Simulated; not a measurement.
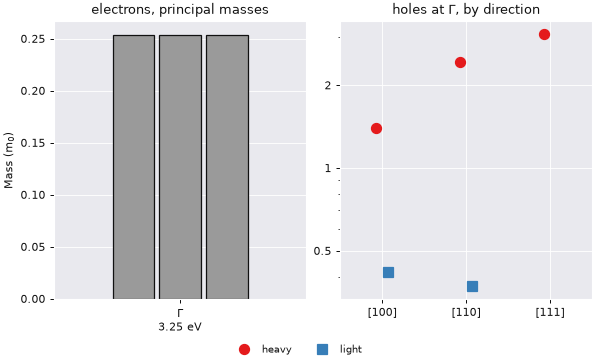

Effective masses at the band extrema of rocksalt NaI, space group Fm-3m, 2 atoms in the primitive cell, in a cell relaxed beforehand (cubic a = 6.400 Å), in units of the free-electron mass, from finite differences of the levels. Left, the three principal masses of each conduction valley, with its energy above the valence top; right, the masses of the bands that meet at the valence top. The light hole along [111] is left out. Each mass comes from the mean inverse mass of a pair of spin states, which spin-orbit coupling splits away from the extremum where the crystal has no centre of inversion.

Computed with an electronic-structure code: PBEsol, all-electron LAPW, spin-orbit coupling, no magnetisation, 6×6×6 k mesh, fixed occupations.

Hole masses: heavy 1.4 and light 0.419 along [100], heavy 3.07 along [111].

> Estimate the light-hole mass along [111] from the Luttinger form.

Along [100] the inverse masses are γ1 ∓ 2γ2, so γ1 = 1.55 and γ2 = 0.42. Along [111] they are γ1 ∓ 2γ3 and add up to 2γ1, which gives a light mass of 0.36. The run gives 0.36, and γ3 = 0.61.

> What are the masses of the lowest valley?

It lies at Γ, 3.25 eV above the valence top, and is isotropic with m* = 0.254.

Not shown: a further valence band at Γ, 1.103 eV under the top.

LDA, GGA and most meta-GGA functionals understate gaps. An understated gap makes light masses too light.

Time and hardware: the run behind this (2 atoms in its input) took 18 s (wall time) on one thread of Intel Xeon Platinum 8488C (Sapphire Rapids), with a peak memory of 0.36 GiB. Launch command: `dft run input.yaml --threads 1 --pin off --max-ram 3072MiB --backend cpu --events-out ev --progress --plain --runs-dir out`. The host was shared with other jobs. The program was a development build.
